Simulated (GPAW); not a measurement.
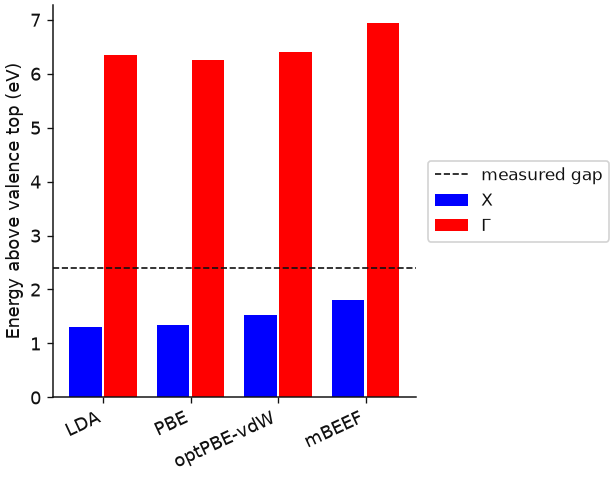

Lowest conduction level at each named k point, counted from the valence-band top at Γ, by several methods on one cell of zincblende SiC, space group F-43m (No. 216), 2 atoms in the primitive cell; cubic a = 4.358 Å. All runs are without spin-orbit coupling and carry no moments. The cell is at 5 GPa in PBE. The dashed line is the measured gap, 2.40 eV (doi:10.1038/s41598-020-64415-4).

| method | program | X (eV) | Γ (eV) |
| --- | --- | --- | --- |
| LDA | GPAW | 1.31 | 6.34 |
| PBE | GPAW | 1.35 | 6.26 |
| optPBE-vdW | GPAW | 1.53 | 6.41 |
| mBEEF | GPAW | 1.81 | 6.93 |

Estimate the G0W0@LDA values. It was run as: LDA, the program's PAW data sets (release 1.2.1) made for this functional, 6×6×6 k mesh, 650 eV cutoff, Fermi-Dirac smearing of 0.001 eV (GPAW), G0W0 with response cutoff 250 eV, frequency model plasmon pole and response bands 185, extrapolated in the response cutoff.

Answer. It starts from LDA, whose row gives 1.31 eV at X. G0W0@LDA gives 2.28 eV at X and 7.33 eV at Γ, which is +0.97 eV from LDA at X.

How far does each method lie from the measured gap?

Answer. The misses are −1.09 eV for LDA, −1.05 eV for PBE, −0.87 eV for optPBE-vdW, −0.59 eV for mBEEF and −0.12 eV for G0W0@LDA. G0W0@LDA is closest on these settings. The measured value also holds zero-point and thermal shifts, which these runs lack.

Does G0W0@LDA shift these levels rigidly from LDA?

Answer. The shifts are +0.97 eV at X and +0.99 eV at Γ: a spread of 0.02 eV on a mean of 0.98 eV, so one shift describes them well.

Settings. LDA: the program's PAW data sets (release 1.2.1) made for this functional, 8×8×8 k mesh, 650 eV cutoff, Fermi-Dirac smearing of 0.05 eV (GPAW 26.7.0). PBE: GPAW PAW data sets (gpaw-data 1.2.1), 10×10×10 k mesh, 800 eV cutoff, Fermi-Dirac smearing of 0.05 eV (GPAW). optPBE-vdW: GPAW PAW data sets (gpaw-data 1.2.1), 10×10×10 k mesh, 800 eV cutoff, Fermi-Dirac smearing of 0.05 eV (GPAW). mBEEF: GPAW PAW data sets (gpaw-data 1.2.1), 10×10×10 k mesh, 800 eV cutoff, Fermi-Dirac smearing of 0.05 eV (GPAW 26.7.0).

These are five of the 14 methods that were run on this cell. LDA, GGA and most meta-GGA functionals understate gaps. optPBE-vdW and mBEEF: the PAW data sets were made with another functional. G0W0@LDA: the k mesh is coarse. G0W0@LDA: the quasiparticle gap is taken among the few k points that were corrected. G0W0@LDA: the long-wavelength limit can be off by a per cent or two.

Timing: 5 of the runs behind this (GPAW; inputs of 2 atoms) took 4.4 s to 12 min of wall time each (median 21 s), on one thread of various AMD EPYC and Arm Neoverse processors. Of these: LDA single point, 4.4 s; optPBE-vdW band structure, 17 s; PBE band structure, 21 s; mBEEF band structure, 94 s. Each time covers all that its run computed. The hosts were shared with other jobs, which can slow a run.
